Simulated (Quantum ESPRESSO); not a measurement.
## SiO2: 7 runs along one coordinate

System: SiO2 (P6₄22, 9 atoms in the cell).
Method: Kohn-Sham DFT of a periodic cell, PBE, SSSP 1.3 efficiency PBE, no spin polarisation (Quantum ESPRESSO 7.5).

The 7 runs differ only in the geometry, by an even scaling of the cell at fixed fractional positions. The structure derives from a Materials Project entry.

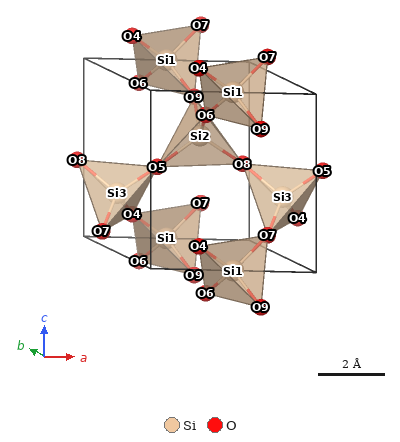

Figure 1. The structure of run 4 (polyhedral view of the cell of the calculation, seen slightly off an axis; polyhedra are completed across the faces of the cell; atoms are numbered from 1 in the order of the input).

## Input of run 4
```
&CONTROL
  calculation = 'scf'
  prefix = 'pwscf'
  outdir = './tmp'
  pseudo_dir = './pseudo'
  tprnfor = .true.
  tstress = .true.
  disk_io = 'nowf'
/
&SYSTEM
  ibrav = 0
  nat = 9
  ntyp = 2
  ecutwfc = 55
  ecutrho = 440
  nbnd = 33
  occupations = 'smearing'
  smearing = 'fd'
  degauss = 0.00367493
/
&ELECTRONS
  conv_thr = 1.8d-09
  electron_maxstep = 120
  mixing_beta = 0.5
/
ATOMIC_SPECIES
Si    28.0850 Si.pbe-n-rrkjus_psl.1.0.0.UPF
O     15.9990 O.pbe-n-kjpaw_psl.0.1.UPF
CELL_PARAMETERS angstrom
   5.0605222284    0.0000000000    0.0000000000
  -2.5302611142    4.3825408062    0.0000000000
   0.0000000000    0.0000000000    5.5413533100
ATOMIC_POSITIONS crystal
Si     0.5000000000    0.0000000000    0.0000000000
Si     0.5000000000    0.5000000000    0.6666666667
Si     0.0000000000    0.5000000000    0.3333333333
O      0.2086053700    0.7913946300    0.1666666667
O      0.2086053700    0.4172107400    0.5000000000
O      0.4172107400    0.2086053700    0.8333333333
O      0.7913946300    0.2086053700    0.1666666667
O      0.7913946300    0.5827892600    0.5000000000
O      0.5827892600    0.7913946300    0.8333333333
K_POINTS automatic
6 6 5 0 0 0
```

Command:
```bash
OMP_NUM_THREADS=1 pw.x -in pw.in > pw.out
```

Run 3 differs from it as follows:
```diff
-   5.0605222284    0.0000000000    0.0000000000
-  -2.5302611142    4.3825408062    0.0000000000
-   0.0000000000    0.0000000000    5.5413533100
+   5.0265579686    0.0000000000    0.0000000000
+  -2.5132789843    4.3531268944    0.0000000000
+   0.0000000000    0.0000000000    5.5041618987
```

## Results, with one run withheld

```tsv
run	volume per atom (Å³)	free energy per atom, from the lowest run given (meV)	pressure (GPa)	gap on the mesh (eV)
1	12.836	68.53	19.13	6.04
2	13.109	39.93	14.09	5.94
3	13.382	?	?	?
4	13.655	6.51	5.40	5.72
5	13.928	0.21	1.66	5.59
6	14.201	0.00	−1.72	5.46
7	14.474	5.28	−4.79	5.32
```

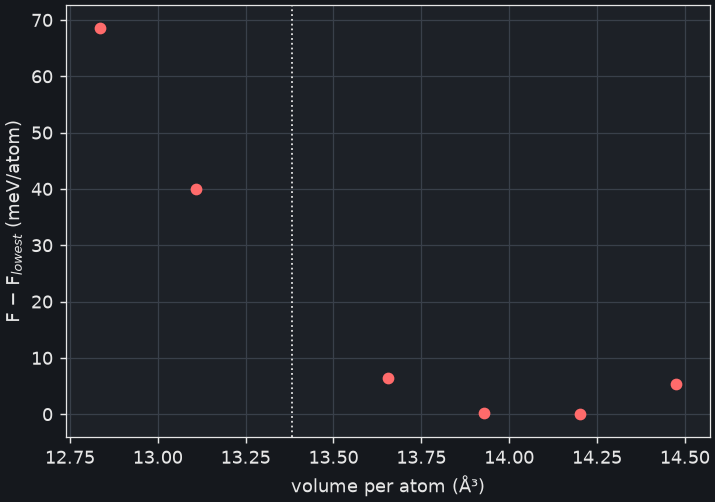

Figure 2. Free energy per atom of the runs given; the dotted line marks run 3.

Estimate the energy of run 3 from the others.

A cubic polynomial in V^(−2/3) (the Birch–Murnaghan form), fitted to the 6 runs given, misses them by at most 0.01 meV per atom. With x = V^(−2/3) − 0.17483 Å⁻², it reads F = 5.6752 + 3841.9 x + 5.8639e+05 x² + 1.1821e+05 x³ (meV per atom). At run 3 it gives 19.51 meV per atom, and the run itself gives 19.51. The slope of the fit gives a pressure −dF/dV of 9.73 GPa there, and the run prints 9.53 GPa. The two needn't agree exactly: the fit is approximate, and the printed stress carries an error of its own. The fit has its minimum at 14.074 Å³ per atom, where V d²F/dV² gives 174 GPa. Cell shape and fractional positions are held, so this is the stiffness under even scaling; the relaxed bulk modulus wasn't computed. The gap on the mesh goes, without turning, from 6.04 eV in run 1 to 5.32 eV in run 7; run 3 has 5.83 eV. These are gaps of this functional on this mesh, which can miss the band edges; they aren't the measured gap.

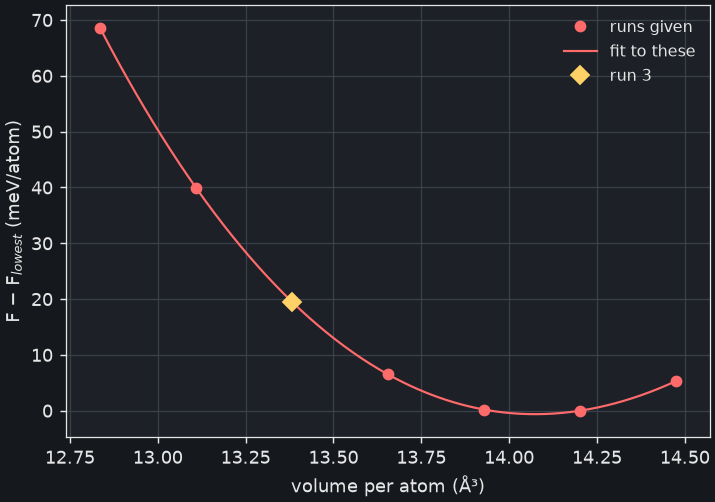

Figure 3. The fit and the withheld run.

## Some lines of the output (run 3)
```
[...]
     total energy              =    -284.46490449 Ry
     total energy              =    -285.19395571 Ry
     total energy              =    -285.21017404 Ry
     total energy              =    -285.21466228 Ry
     total energy              =    -285.21515102 Ry
     total energy              =    -285.21559817 Ry
     total energy              =    -285.21559462 Ry
     total energy              =    -285.21559615 Ry
     total energy              =    -285.21559637 Ry
     the Fermi energy is     3.2053 ev
!    total energy              =    -285.21559637 Ry
     The total energy is F=E-TS. E is the sum of the following terms:
     Computing stress (Cartesian axis) and pressure
          total   stress  (Ry/bohr**3)                   (kbar)     P=       95.33
```

Timing: 7 timed runs behind this (PBE single point; inputs of 9 atoms) took 87 s to 3.1 min of wall time each (median 1.8 min), on 1 to 2 threads or MPI ranks of AMD EPYC 7571 or Intel Xeon Platinum 8259CL (Skylake/Cascade Lake). The hosts were shared with other jobs.
